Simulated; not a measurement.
# Calculations on Y₂C

### Vibrations

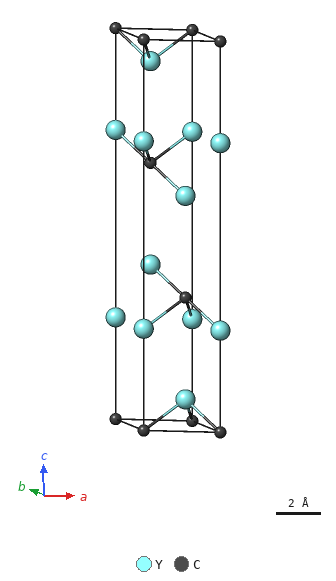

Phonons of crystalline Y2C, space group R-3m (No. 166), at the zone centre. A ball-and-stick model of the conventional cell (3 times the calculation's cell), seen slightly off an axis. Lengths and directions refer to the drawn axes.

Method: DFT PBEsol, scalar-relativistic, plane waves, PAW. Settings: plane-wave cutoff 420 eV; k-point mesh 12 × 12 × 12; occupations fermi dirac; smearing width 0.15 eV; no spin polarisation.

The frequencies depend somewhat on the k-mesh and the smearing.

List the optical modes.

The calculation's cell holds 3 atoms, so there are 6 optical modes, in 4 levels. The optical modes span E_g + A₁g + E_u + A₂u. No level is unstable.

```
level  symmetry  frequency (cm⁻¹)         activity
    1       E_g               137     Raman-active
    2       A₁g               225     Raman-active
    3       E_u               351  infrared-active
    4       A₂u               401  infrared-active
```

In this calculation the crystal has no gap, so free carriers would screen its infrared response.

The displacement patterns (one member of each degenerate set):

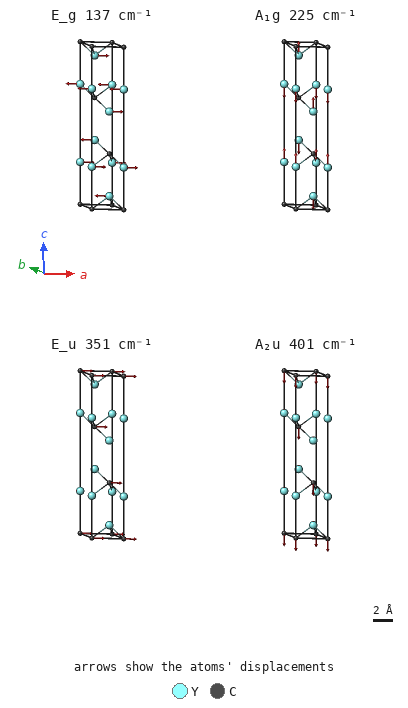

### One mode

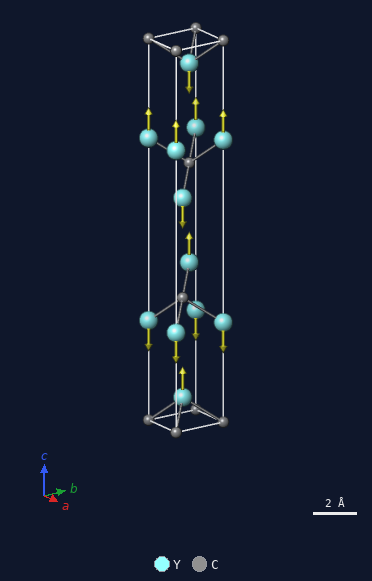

One vibrational mode of a crystal of Y₂C at 1.02 times its rest volume at the zone centre. Displacements are drawn as yellow arrows; their common scale and sign are arbitrary. A ball-and-stick model of the conventional cell (3 times the calculation's cell), seen slightly off an axis. Lengths and directions refer to the drawn axes.

Method: DFT PBEsol, scalar-relativistic, plane waves, PAW.

Input file:
```yaml
crystal:
  lattice:
    - [1.7930488084, 1.0352172122, 6.1341315005]
    - [-1.7930488084, 1.0352172122, 6.1341315005]
    - [0.0, -2.0704344244, 6.1341315005]
  atoms:
    - { symbol: "Y", position: [0.2609710682, 0.2609710682, 0.2609710682] }
    - { symbol: "Y", position: [0.7390289318, 0.7390289318, 0.7390289318] }
    - { symbol: C, position: [0.0, 0.0, 0.0] }
basis:
  ecutwfc: 420
kpoints:
  mp_grid: { grid: [12, 12, 12] }
hamiltonian:
  xc: pbesol
scf:
  occupations: { method: fermi_dirac, width: 0.15 }
output:
  eigenvalues: true
phonons:
  method: dfpt
  eigenvectors: true
```

Launched with:
```bash
dft run input.yaml --threads 1 --pin off --max-ram 3072MiB --backend cpu --events-out ev --progress --plain --runs-dir out
```

The frequencies depend somewhat on the k-mesh and the smearing.

> What mode is this, and where does it lie in the spectrum?

This is the A₁g mode at 27.4 meV, optical level 2 of 4, counted from below, Raman-active by symmetry. The C atoms stay at rest; all motion is along c; atoms of one kind move against one another, with no net shift of their sublattice.

### Softest mode

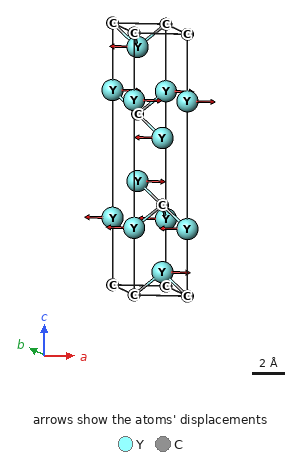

The lowest optical mode of crystalline Y₂C relaxed at 10 GPa, space group R-3m (No. 166), at the zone centre. The red arrows give the relative displacements of the atoms. Style: ball-and-stick. Shown: the conventional cell (3 times the calculation's cell), slightly off an axis. Lengths and directions refer to the drawn axes.

All numbers below come from DFT PBEsol, scalar-relativistic, plane waves, PAW.

Input file:
```yaml
crystal:
  lattice:
    - [1.7218966573, 0.9941374986, 5.7279930016]
    - [-1.7218966573, 0.9941374986, 5.7279930016]
    - [0.0, -1.9882749972, 5.7279930016]
  atoms:
    - { symbol: "Y", position: [0.2561308104, 0.2561308104, 0.2561308104] }
    - { symbol: "Y", position: [0.7438691896, 0.7438691896, 0.7438691896] }
    - { symbol: C, position: [0.0, 0.0, 0.0] }
basis:
  ecutwfc: 420
kpoints:
  mp_grid: { grid: [12, 12, 12] }
hamiltonian:
  xc: pbesol
scf:
  occupations: { method: fermi_dirac, width: 0.15 }
output:
  eigenvalues: true
phonons:
  method: dfpt
  eigenvectors: true
```

Run as
```bash
dft run input.yaml --threads 1 --pin off --max-ram 3072MiB --backend cpu --events-out ev --progress --plain --runs-dir out
```

The frequencies depend somewhat on the k-mesh and the smearing.

Question: Is this crystal at a minimum with respect to the drawn distortion?

Answer: Yes: this softest mode has a real frequency, and so have all others here. That speaks for this wave vector alone: the rest of the zone isn't judged here. This is the E_g mode (doubly degenerate; one member of the set is drawn) at 149 cm⁻¹, the lowest optical level, Raman-active by symmetry. The C atoms stay at rest; atoms of one kind move against one another, with no net shift of their sublattice.

### Softest mode

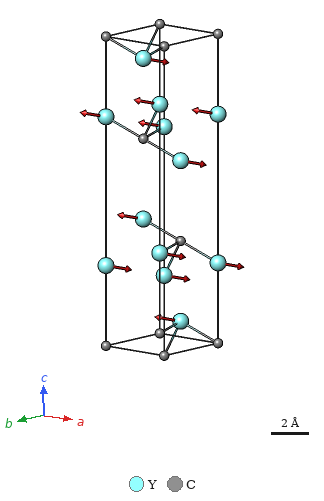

The lowest optical mode of solid Y2C at 0.98 times its rest volume, space group R-3m (No. 166), at the zone centre. Displacements are drawn as red arrows; their common scale and sign are arbitrary. Style: ball-and-stick. Shown: the conventional cell (3 times the calculation's cell), from a free direction. Lengths and directions refer to the drawn axes.

The calculation used DFT PBEsol, scalar-relativistic, plane waves, PAW. Settings: plane-wave cutoff 420 eV; k-point mesh 12 × 12 × 12; occupations fermi dirac; smearing width 0.15 eV; no spin polarisation.

The frequencies depend somewhat on the k-mesh and the smearing.

Question: Is this crystal at a minimum with respect to the drawn distortion?

Answer: Yes: this softest mode has a real frequency, and so have all others here. That speaks for this wave vector alone: the rest of the zone isn't judged here. This is the E_g mode (doubly degenerate; one member of the set is drawn) at 139 cm⁻¹, the lowest optical level, Raman-active by symmetry. The C atoms stay at rest; atoms of one kind move against one another, with no net shift of their sublattice.

Run times: 4 timed runs behind this (PBEsol phonon) took 5.2 to 6 min of wall time each, on one thread of Arm Neoverse V2. The hosts were shared, and the program was a development build.
